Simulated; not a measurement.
# InP: 6 runs along one coordinate

System: InP (P6₃mc, 4 atoms in the cell).
Method: DFT PBE, scalar-relativistic, plane waves, PAW, no spin polarisation.

The 6 runs differ only in the geometry, by a shift of atoms along one path in a fixed cell. The shift s is measured from run 4: P3 moves along the Cartesian direction (0.00, 0.00, 1.00), and In1, In2 and P4 with it in fixed proportion. The structure derives from a Materials Project entry.

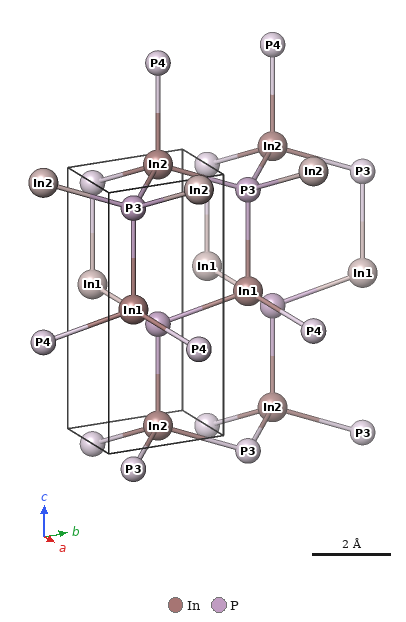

Figure 1. The structure of run 4 (ball-and-stick view of the cell of the calculation, repeated 1 × 2 × 1, seen slightly off an axis; neighbours outside the cell are drawn fainter; atoms are numbered from 1 in the order of the input).

### Input of run 4
```yaml
crystal:
  lattice:
    - [4.1681106533, 0.0, 0.0]
    - [-2.0840553266, 3.6096897115, 0.0]
    - [0.0, 0.0, 6.83999007]
  atoms:
    - { symbol: In, position: [0.6666666667, 0.3333333333, 0.4972383072] }
    - { symbol: In, position: [0.3333333333, 0.6666666667, -0.0027616928] }
    - { symbol: P, position: [0.6666666667, 0.3333333333, 0.8857696782] }
    - { symbol: P, position: [0.3333333333, 0.6666666667, 0.3857696782] }
basis:
  ecutwfc: 420
kpoints:
  mp_grid: { grid: [6, 6, 4] }
hamiltonian:
  xc: pbe
scf:
  occupations: { method: gaussian, width: 0.05 }
output:
  forces: true
  stress: true
  eigenvalues: true
```

Command:
```bash
dft run input.yaml --threads 2 --pin off --max-ram 5120MiB --backend cpu --events-out ev --progress --plain --runs-dir out
```

Lattice vectors (Å) and fractional positions of run 4:
```
   4.168111    0.000000    0.000000
  -2.084055    3.609690    0.000000
   0.000000    0.000000    6.839990
In  0.666667  0.333333  0.497238
In  0.333333  0.666667 -0.002762
P   0.666667  0.333333  0.885770
P   0.333333  0.666667  0.385770
```

Run 5 differs from it as follows:
```diff
-    - { symbol: In, position: [0.6666666667, 0.3333333333, 0.4972383072] }
-    - { symbol: In, position: [0.3333333333, 0.6666666667, -0.0027616928] }
-    - { symbol: P, position: [0.6666666667, 0.3333333333, 0.8857696782] }
-    - { symbol: P, position: [0.3333333333, 0.6666666667, 0.3857696782] }
+    - { symbol: In, position: [0.6666666667, 0.3333333333, 0.4942803644] }
+    - { symbol: In, position: [0.3333333333, 0.6666666667, -0.0057196356] }
+    - { symbol: P, position: [0.6666666667, 0.3333333333, 0.8967346064] }
+    - { symbol: P, position: [0.3333333333, 0.6666666667, 0.3967346064] }
```

### Results, with one run withheld

| run | shift s of P3 (Å) | free energy per atom, from the lowest run given (meV) | pressure (GPa) | gap on the mesh (eV) | force along the path (eV/Å) |
| --- | --- | --- | --- | --- | --- |
| 1 | −0.3000 | 202.14 | 4.32 | 0.38 | 9.043 |
| 2 | −0.2250 | 70.95 | 2.70 | 0.46 | 5.132 |
| 3 | −0.1500 | 3.72 | 1.92 | 0.55 | 2.181 |
| 4 | 0.0000 | 0.00 | 2.00 | 0.62 | −1.562 |
| 5 | 0.0750 | ? | ? | ? | ? |
| 6 | 0.1875 | 124.26 | 3.57 | 0.33 | −3.279 |

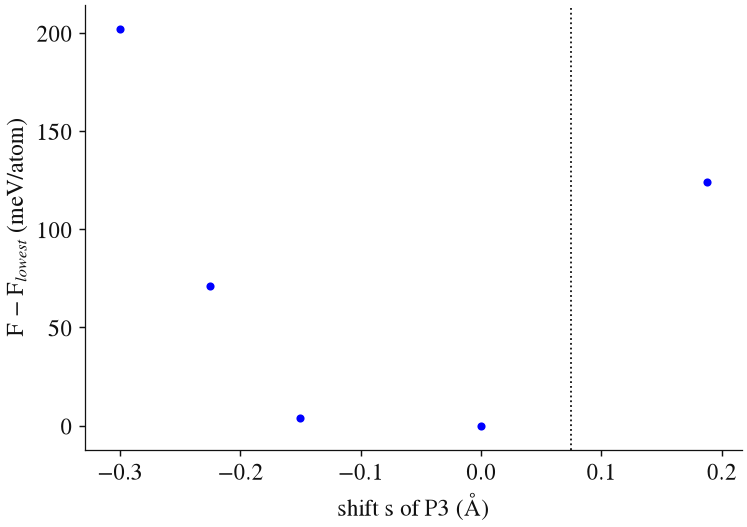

Figure 2. Free energy per atom of the runs given; the dotted line marks run 5.

Estimate the energy of run 5 from the others.

A cubic polynomial in the coordinate, fitted to the 5 runs given, misses them by at most 0.84 meV per atom. With x = s + 0.0975, it reads F = −15.331 − 145.81 x + 3601.9 x² − 4814.5 x³ (meV per atom). At run 5 it gives 41.98 meV per atom, and the run itself gives 39.64. The slope of the fit gives a force −dF/ds of −2.668 eV/Å along the path (summed over the atoms that move), and the printed forces give −2.584 eV/Å. The fit has its minimum at s = −0.0764 Å. The gap on the mesh lies between 0.33 eV (run 6) and 0.62 eV (run 4); run 5 has 0.56 eV. These are gaps of this functional on this mesh, which can miss the band edges; they aren't the measured gap.

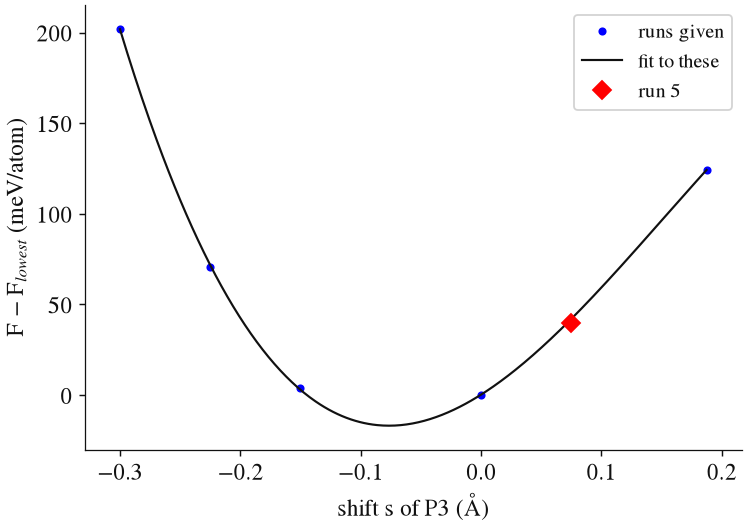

Figure 3. The fit and the withheld run.

### Output, shortened to warnings, some set-up lines, iterations and results (run 5)
```
Basis set: ecut = 420 eV, 1985 PW (Γ), exchange–correlation on 60×60×96 points (8 copies of the dense FFT grid, shifted against one another)
Symmetry: 12 space group operations
k-points: 21 of 144 (time reversal used)
Initial density: superposition of atomic densities (neutral atoms: chi_scale 0, normalization atom), corrected by the library's trained network
[...]
SCF iter   1: F=—  HF=-12707.751034 eV  |F-HF|=—  |Δ(HF+E_count)|=         —  Δρ=1.62e-3  dr2=5.46e-3  ethr=1.77e-3  ⟨swp⟩=7.0  Hψ=2523  notcnv=0
SCF iter   2: F=—  HF=-12707.746308 eV  |F-HF|=—  |Δ(HF+E_count)|=   4.73e-3  Δρ=7.90e-4  dr2=9.72e-4  ethr=1.52e-5  ⟨swp⟩=2.4  Hψ=1037  notcnv=0
SCF iter   3: F=—  HF=-12707.746200 eV  |F-HF|=—  |Δ(HF+E_count)|=   1.08e-4  Δρ=2.68e-4  dr2=1.51e-4  ethr=2.70e-6  ⟨swp⟩=3.0  Hψ=868  notcnv=0
SCF iter   4: F=—  HF=-12707.746247 eV  |F-HF|=—  |Δ(HF+E_count)|=   4.66e-5  Δρ=1.29e-4  dr2=2.64e-5  ethr=4.20e-7  ⟨swp⟩=2.1  Hψ=598  notcnv=0
SCF iter   5: F=—  HF=-12707.746274 eV  |F-HF|=—  |Δ(HF+E_count)|=   2.68e-5  Δρ=2.84e-5  dr2=9.14e-7  ethr=7.33e-8  ⟨swp⟩=3.0  Hψ=890  notcnv=0
SCF iter   6: F=-12707.746275 eV  HF=-12707.746275 eV  |F-HF|=8.57e-8  |Δ(HF+E_count)|=   1.27e-6  Δρ=5.73e-6  dr2=3.68e-8  ethr=2.78e-10  ⟨swp⟩=5.8  Hψ=2525  notcnv=0
SCF 1 converged in 6 iterations: F = -12707.746275 eV  dr2 = 3.68e-8
SCF converged after 6 iterations
Free energy (F): -12707.746275 eV
Harris-Foulkes:  -12707.746275 eV  (|F-HF|=8.57e-8)
Internal energy: -12707.746275 eV  (E = F + TS)
E sigma→0 (E₀):  -12707.746275 eV
Fermi energy:    7.223069 eV
--- Per-component energies (eV) ---
  E_band       = -113.338369
  E_kinetic    = 626.696172
  E_local      = -2834.099867  (includes V_loc(G=0)·N_el)
  E_nonlocal   = 802.966167
  E_hartree    = 1117.560571
  E_xc         = -552.964394
  E_vxc        = -319.410313  (∫ρ·V_xc dr)
  E_paw        = -9450.386354  (= ΣΔE_a)
  E_vpaw       = -624.616908  (= ΣTr[D̂ρ^β])
  E_aug_tail   = 0.000059  (compensation charges beyond the density's cutoff)
  E_ewald      = -2417.518630
  E_smearing   = -0.000000  (= −TS)
  E_closure    = -0.000000  (closes the sum)
  Σ components = -12707.746275   (vs F -12707.746275, Δ=0.00e0)
--- Forces (eV/Å), atoms counted from 1 ---
  atom   1  In     0.00000000     0.00000000     1.01758855
  atom   2  In     0.00000000    -0.00000000     1.01758855
  atom   3  P      0.00000000     0.00000000    -1.01761576
  atom   4  P     -0.00000000    -0.00000000    -1.01761576
  max |Σ_I F_I| component: 5.44e-5 eV/Å
--- Stress (GPa, compression-positive) ---
        4.583743      -0.000000       0.000000
       -0.000000       4.583743       0.000000
        0.000000      -0.000000      -1.571268
  P = ⅓ Tr σ = 2.5321 GPa (25.321 kbar)
```

Run times: 6 timed runs behind this (PBE single point; inputs of 4 atoms) took 1.6 to 2.1 s of wall time each (median 1.7 s), on 2 threads of Intel Xeon Platinum 8488C (Sapphire Rapids). The hosts were shared, and the program was a development build.
